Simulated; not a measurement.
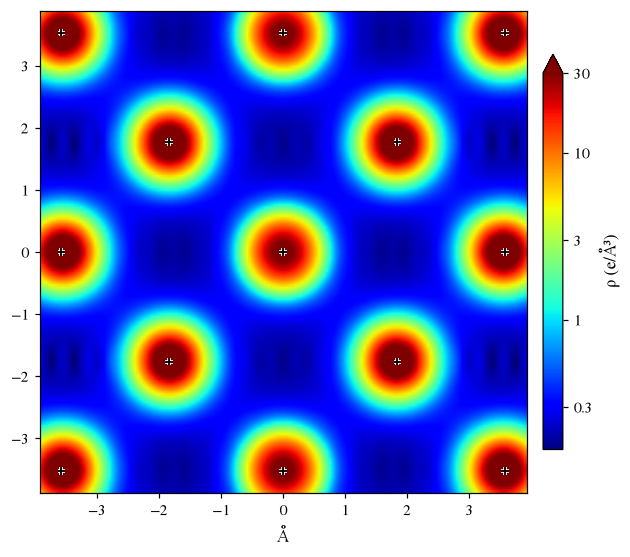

The valence pseudo-density on a plane through atoms (crosses mark nuclei in the plane).

The calculation used an electronic-structure code, DFT PBE, scalar-relativistic, plane waves, PAW.

Candidates:
A. FeCo3, a = 2.50 Å, b = 2.50 Å, c = 7.14 Å, α = 90.00°, β = 90.00°, γ = 90.00°. Space group P4/mmm; a cell that goes back to a database of computed crystals (as listed there, or changed since), not necessarily the ambient phase; spin-polarised.
B. MgO, a = 2.39 Å, b = 2.39 Å, c = 11.70 Å, α = 90.00°, β = 90.00°, γ = 120.00°. Space group R-3m; computed pressure about 36 GPa in this cell.
C. Ga2O3, a = 12.45 Å, b = 3.08 Å, c = 5.88 Å, α = 90.00°, β = 103.70°, γ = 90.00°. Space group C2/m; a cell that goes back to a database of computed crystals (as listed there, or changed since), not necessarily the ambient phase.

Question: Which candidate gave the map?

Answer: Candidate A: FeCo3 on the (11̄0) plane of the conventional cell, which holds Fe and Co. Co–Co (2.47 Å): ρ at the midpoint is about 0.35 e/Å³. Fe–Co (2.55 Å): the density is about 0.31 e/Å³ at the midpoint.

Wall-clock times: PBE cell relaxation (10 atoms), 35 s on 8 threads of Intel Xeon 6975P-C (Granite Rapids); PBE single point (2 runs, 2 to 4 atoms), 4.1 s to 4 min each on one thread of Arm Neoverse N1. Each time covers all that its run computed. The hosts were shared, and the program was a development build.
